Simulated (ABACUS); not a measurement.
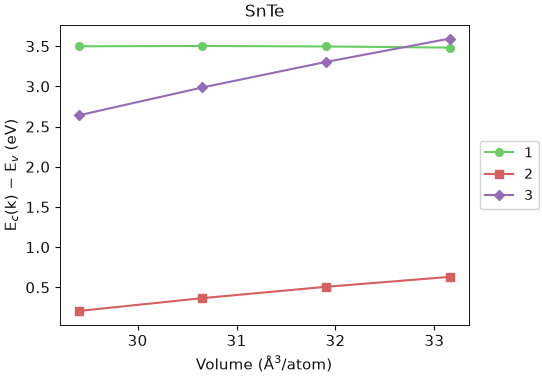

Lowest conduction level at each named k point, counted from the valence-band top at L. The curves are numbered.

System: rocksalt SnTe, space group Fm-3m (No. 225), 2 atoms in the primitive cell. The cell is scaled uniformly. Computed with ABACUS 3.10.1: HLE16, GBRV ultrasoft 1.5 PBE, no spin polarisation, no spin-orbit coupling, 6×6×6 k mesh, 544 eV cutoff, Fermi-Dirac smearing of 0.05 eV.

Q: Which curve belongs to which k point: L, X and Γ?

A: 1 is Γ; 2 is L; 3 is X. L rises by 0.42 eV, X rises by 0.96 eV and Γ stays within 0.02 eV.

Q: Which of these conduction levels is lowest, and does that change?

A: The lowest is the one at L, over the whole range, so among these points the gap stays direct.

The potentials were made for a functional far from this one. The potentials were made for another functional. Spin-orbit coupling is left out, which matters for Te and Sn.

Cost: 4 timed runs behind this (HLE16 equation of state; inputs of 2 atoms) needed 15 to 17 s of wall time each, on 4 MPI ranks of Intel Xeon Platinum 8488C (Sapphire Rapids). Launch command: `OMP_NUM_THREADS=1 mpirun -np 4 abacus > log`. The hosts were shared, so the times are rough.
